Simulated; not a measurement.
Read the following structure.

```
CELL_PARAMETERS angstrom
4.09409 0.00000 0.00000
-2.04705 3.54559 0.00000
0.00000 0.00000 22.95303
ATOMIC_POSITIONS crystal
Tb 0.33333 0.66667 0.16667
S 0.00000 0.00000 0.23150
S 0.66667 0.33333 0.10183
Rb 0.00000 0.00000 0.00000
Tb 0.00000 0.00000 0.50000
S 0.66667 0.33333 0.56483
S 0.33333 0.66667 0.43517
Rb 0.66667 0.33333 0.33333
Tb 0.66667 0.33333 0.83333
S 0.33333 0.66667 0.89817
S 0.00000 0.00000 0.76850
Rb 0.33333 0.66667 0.66667
```

Q: What does this file describe?

A: It has the composition RbTbS₂. The symmetry is that of R-3m (No. 166), on a rhombohedral (trigonal R) lattice. Prototype: α-NaFeO₂ type. Cell content 3 Rb, 3 Tb, 6 S; Z = 3. About every Tb there are six S in an octahedral arrangement at 2.79 Å. About every S there are three Tb and three Rb in a distorted octahedral arrangement (2.79 Å to Tb, 3.32 Å to Rb). Rb is surrounded by six S in a distorted octahedral arrangement at 3.32 Å. With all bonds counted the structure is a three-dimensional framework. Leaving out the bonds to Rb, what remains is TbS2 layers parallel to (001).

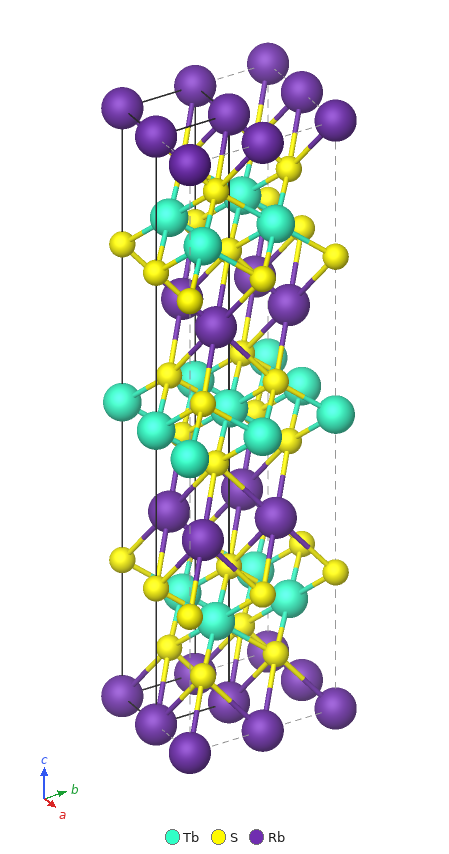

An orthographic ball-and-stick view of the structure, slightly off an axis. The drawing covers 2×2×1 cells, and the solid lines enclose one conventional unit cell. Colours: rubidium purple, terbium teal, sulfur yellow.

About the cell: it is a measured structure from the Crystallography Open Database, scaled to 101.0 % of the listed volume, and it is unrelaxed. It was run through an electronic-structure code as a DFT input.

The run behind this (8 atoms in its input) needed 2.6 min of wall time on one thread (processor not recorded). The program was a development build.
